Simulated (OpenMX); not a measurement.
**BiBrO: 7 runs along one coordinate**

System: BiBrO (P4/nmm, 6 atoms in the cell).
Method: Kohn-Sham DFT of a periodic cell, LDA, OpenMX 2013 LDA set, no spin polarisation (OpenMX 3.8.5).

The 7 runs differ only in the geometry, by an even scaling of the cell at fixed fractional positions. The structure derives from an entry of the Crystallography Open Database.

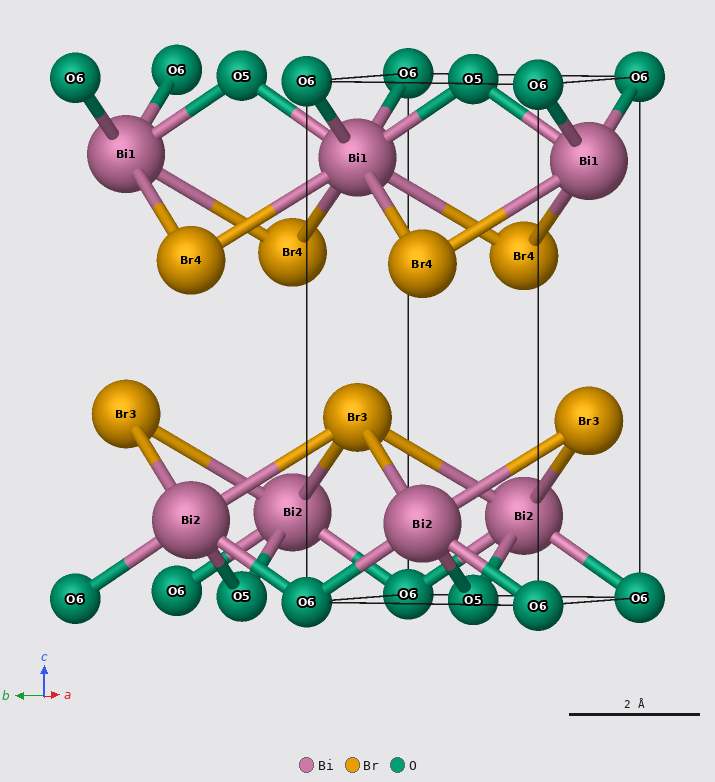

Figure 1. The structure of run 4 (ball-and-stick view of the cell of the calculation, repeated 1 × 2 × 1, seen at an oblique angle; atoms are numbered from 1 in the order of the input). An atom can appear more than once, as a periodic image.

### Input of run 4
```
System.CurrrentDirectory             ./
System.Name                          BiBrO
DATA.PATH                            ./DFT_DATA13
level.of.stdout                      1
level.of.fileout                     0
Species.Number                       3
<Definition.of.Atomic.Species
  Bi  Bi8.0-s3p2d2f1         Bi_CA13
  Br  Br7.0-s3p2d2           Br_CA13
  O   O6.0-s2p2d1            O_CA13
Definition.of.Atomic.Species>

Atoms.Number                         6
Atoms.SpeciesAndCoordinates.Unit     FRAC
<Atoms.SpeciesAndCoordinates
    1  Bi    0.5000000000    0.0000000000    0.8460000000   7.500  7.500
    2  Bi    0.0000000000    0.5000000000    0.1540000000   7.500  7.500
    3  Br    0.5000000000    0.0000000000    0.3470000000   3.500  3.500
    4  Br    0.0000000000    0.5000000000    0.6530000000   3.500  3.500
    5  O     0.5000000000    0.5000000000    0.0000000000   3.000  3.000
    6  O     0.0000000000    0.0000000000    0.0000000000   3.000  3.000
Atoms.SpeciesAndCoordinates>

Atoms.UnitVectors.Unit               Ang
<Atoms.UnitVectors
     3.9160000000    0.0000000000    0.0000000000
     0.0000000000    3.9160000000    0.0000000000
     0.0000000000    0.0000000000    8.0770000000
Atoms.UnitVectors>

scf.XcType                           LDA
scf.SpinPolarization                 off
scf.ElectronicTemperature            580.226
scf.energycutoff                     500.0
scf.maxIter                          100
scf.EigenvalueSolver                 band
scf.Kgrid                            7 7 5
scf.Mixing.Type                      rmm-diisk
scf.Init.Mixing.Weight               0.05
scf.Min.Mixing.Weight                0.001
scf.Max.Mixing.Weight                0.3
scf.Mixing.History                   25
scf.Mixing.StartPulay                8
scf.criterion                        1.0e-8
scf.stress.tensor                    on
MD.Type                              nomd
Band.dispersion                      on
Band.Nkpath                          9
<Band.kpath
    7   0.000000  0.000000  0.000000    0.000000  0.500000  0.000000  G X
    7   0.000000  0.500000  0.000000    0.500000  0.500000  0.000000  X M
   10   0.500000  0.500000  0.000000    0.000000  0.000000  0.000000  M G
    4   0.000000  0.000000  0.000000    0.000000  0.000000  0.500000  G Z
    7   0.000000  0.000000  0.500000    0.000000  0.500000  0.500000  Z R
    7   0.000000  0.500000  0.500000    0.500000  0.500000  0.500000  R A
   10   0.500000  0.500000  0.500000    0.000000  0.000000  0.500000  A Z
    4   0.000000  0.500000  0.000000    0.000000  0.500000  0.500000  X R
    4   0.500000  0.500000  0.000000    0.500000  0.500000  0.500000  M A
Band.kpath>
```

Command:
```bash
openmx BiBrO.dat -nt 1 > BiBrO.std
```

Run 6 has the same physical settings and fractional positions; its lattice vectors (Å) are:
```
   3.967532    0.000000    0.000000
   0.000000    3.967532    0.000000
   0.000000    0.000000    8.183289
```

### Results, with one run withheld

```csv
run,volume per atom (Å³),"free energy per atom, from the lowest run given (meV)",gap on the mesh (eV)
1,19.405,23.55,2.01
2,19.818,10.02,2.01
3,20.231,2.36,1.99
4,20.644,0.00,1.98
5,21.056,2.26,1.96
6,21.469,?,?
7,21.882,18.95,1.92
```

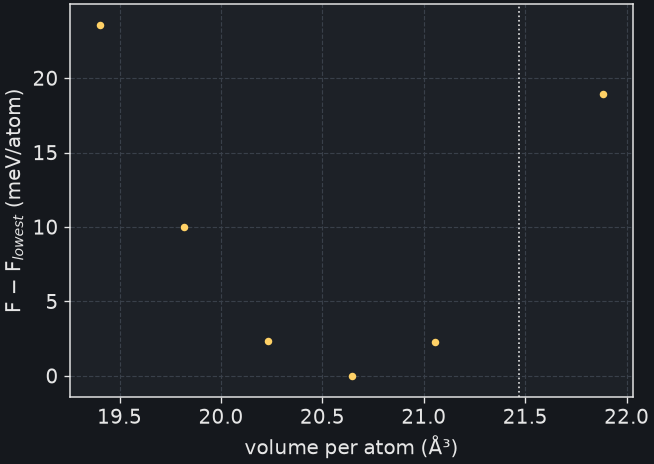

Figure 2. Free energy per atom of the runs given; the dotted line marks run 6.

Fit the runs given and predict run 6.

A cubic polynomial in V^(−2/3) (the Birch–Murnaghan form), fitted to the 6 runs given, misses them by at most 0.02 meV per atom. With x = V^(−2/3) − 0.13359 Å⁻², it reads F = 0.3385 + 1032.6 x + 7.497e+05 x² + 1.9218e+06 x³ (meV per atom). At run 6 it gives 8.74 meV per atom, and the run itself gives 8.72. The fit has its minimum at 20.640 Å³ per atom, where V d²F/dV² gives 90.9 GPa. Cell shape and fractional positions are held, so this is the stiffness under even scaling; the relaxed bulk modulus wasn't computed and can be far lower in a crystal of layers, chains or molecules like this one. The gap on the mesh goes, without turning, from 2.01 eV in run 1 to 1.92 eV in run 7; run 6 has 1.94 eV. These are gaps of this functional on this mesh, which can miss the band edges; they aren't the measured gap.

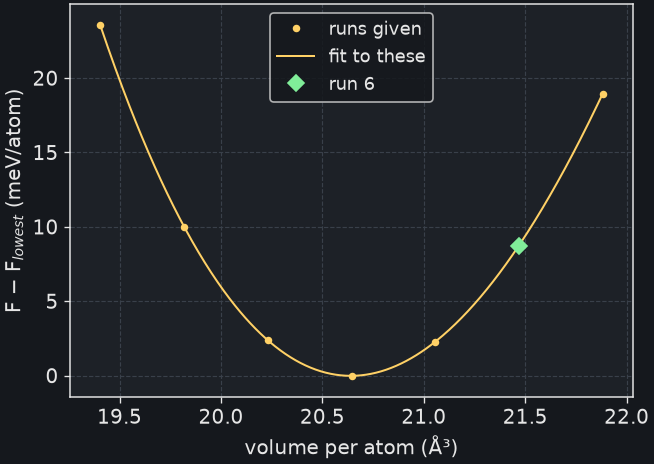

Figure 3. The fit and the withheld run.

### Some lines of the output (run 6)
```
[...]
  Cell_Volume =    869.291225164926 (Bohr^3)
        Total energy (Hartree) at MD = 1
   kloop=0
   kloop=1
   kloop=122
```

Notes: Points of doubt noted for this run: few d functions beyond semicore. Spin–orbit coupling is left out, which matters for Bi. With a small basis of atomic orbitals these values can differ much from converged plane-wave results.

Wall times with 6 atoms in the input: LDA single point (6 runs), 6.2 to 7.1 min each; LDA band structure, 7.3 min. They ran on one thread of Arm Neoverse V1. Each time covers all that its run computed. The hosts were shared with other jobs.
